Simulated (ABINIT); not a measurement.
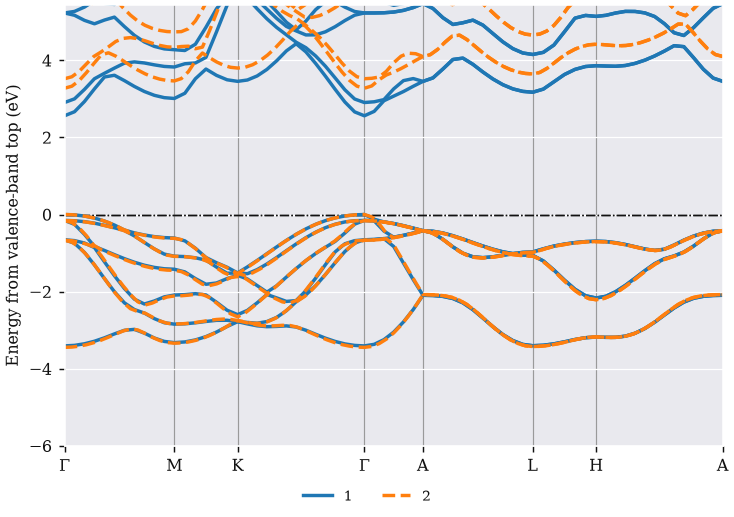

Band structures of wurtzite MgTe, space group P6_3mc, 4 atoms in the cell (a = 4.520 Å, c = 7.330 Å (hexagonal axes)), by two methods on the same cell. Each is counted from its own valence-band top.

Which curve is which? The methods: PBE, r2SCAN.

Answer. 1 is PBE; 2 is r2SCAN. PBE gives a gap of 2.56 eV along the path and r2SCAN gives a gap of 3.27 eV along the path.

Settings. PBE: JTH PAW PBE v2.0, no spin polarisation, no spin-orbit coupling, 7×7×4 k mesh, 517 eV cutoff, Fermi-Dirac smearing of 0.05 eV (ABINIT 10.8.3 (patched build)). r2SCAN: JTH PAW PBE v2.0, no spin polarisation, no spin-orbit coupling, 7×7×4 k mesh, 626 eV cutoff, Fermi-Dirac smearing of 0.05 eV (ABINIT).

Bands are joined in order of energy. Spin-orbit coupling is left out, which matters for Te. LDA, GGA and most meta-GGA functionals understate gaps. r2SCAN: the PAW data sets were made with another functional.

Wall time of the runs with 4 atoms in the input: PBE band structure, 2.9 min on one thread of Arm Neoverse V1; r2SCAN band structure, 12 min on one thread of Arm Neoverse V2. Launch command: `abinit run.abi > log 2>&1`. This isn't a like-for-like benchmark. The hosts were shared, so the times are rough.
